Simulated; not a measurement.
BaAgP (space group P6_3/mmc, No. 194). Coordinates: a calculation's input that goes back to an entry of the Crystallography Open Database (an earlier step may have relaxed or displaced it).

```yaml
crystal:
  lattice:
    - [4.51460, 0.00000, 0.00000]
    - [-2.25730, 3.90976, 0.00000]
    - [0.00000, 0.00000, 8.99862]
  atoms:
    - { symbol: Ba, position: [0.00000, 0.00000, 0.00000] }
    - { symbol: Ba, position: [0.00000, 0.00000, 0.50000] }
    - { symbol: Ag, position: [0.33333, 0.66667, 0.75000] }
    - { symbol: Ag, position: [0.66667, 0.33333, 0.25000] }
    - { symbol: P, position: [0.33333, 0.66667, 0.25000] }
    - { symbol: P, position: [0.66667, 0.33333, 0.75000] }
```

Describe the stacking along c, with columns A (0, 0), B (1/3, 2/3), C (2/3, 1/3) of the hexagonal mesh.

Ba(A) – P(B)+Ag(C) – Ba(A) – Ag(B)+P(C) (four layers in 9.00 Å).

P layers alone: BC, the hexagonal close-packed type.

Ba: two octahedral sites; Ag: two in-plane triangular sites (per hexagonal cell).

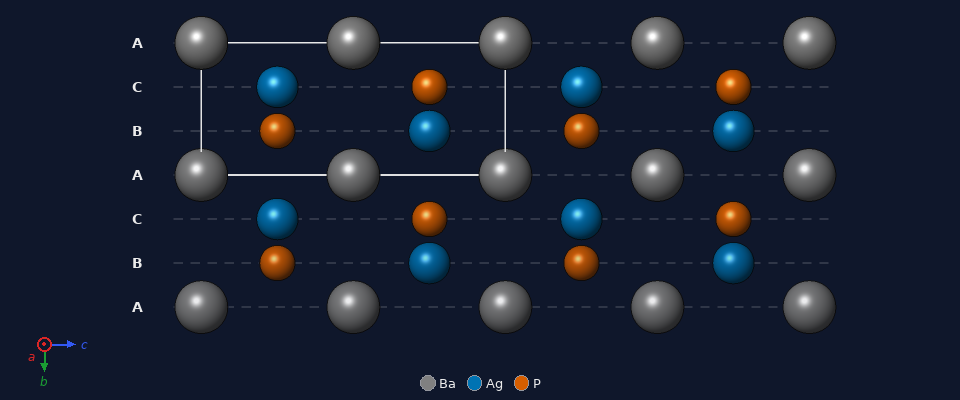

Projection along an edge of the hexagonal mesh, stacking direction c to the right. The dashed lines mark the three columns A (0, 0), B (1/3, 2/3) and C (2/3, 1/3). The sequence starts with the first layer at or above the cell's origin.

Run time: the PBE single point behind this (6 atoms in its input) needed 19 s of wall time on one thread of Arm Neoverse V2, with a peak memory of 0.56 GiB. Command: `dft run input.yaml --threads 1 --pin off --max-ram 2560MiB --backend cpu --events-out ev --progress --plain --runs-dir out`. The host was shared, and the program was a development build.
